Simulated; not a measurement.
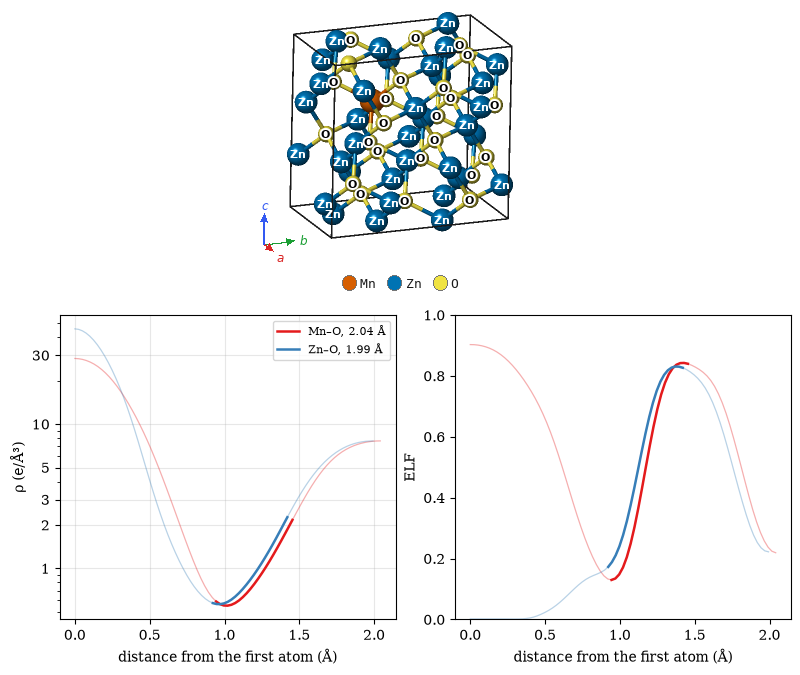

MnZn₂₃O₂₄ (cell with a defect). Valence charge density (pseudo) and ELF along straight lines between neighbouring atoms. Thin, pale parts lie inside the atomic spheres. The structure is drawn too.

Spin-polarised.

These are results of DFT PBE, scalar-relativistic, plane waves, PAW, not measurements.

The density is the valence pseudo-density of a PAW calculation; it isn't the true density close to the nuclei.

Q: Compare the contacts.

A: Mn–O (2.04 Å): ρ at the midpoint is about 0.55 e/Å³; the ELF peaks at about 0.85 in the valence shell of O, 0.6 Å from its nucleus, and is about 0.15 at the midpoint; no localised pair shows between them.
Zn–O (1.99 Å): ρ is about 0.57 e/Å³ halfway; the ELF peaks at about 0.85 in the valence shell of O, 0.6 Å from its nucleus, and is about 0.25 at the midpoint: no localised pair shows between them.

The PBE relaxation behind this (48 atoms in its input) took 3.1 min of wall time on 8 threads of Arm Neoverse N1, with a peak memory of 3.3 GiB. The host was shared, and the program was a development build.
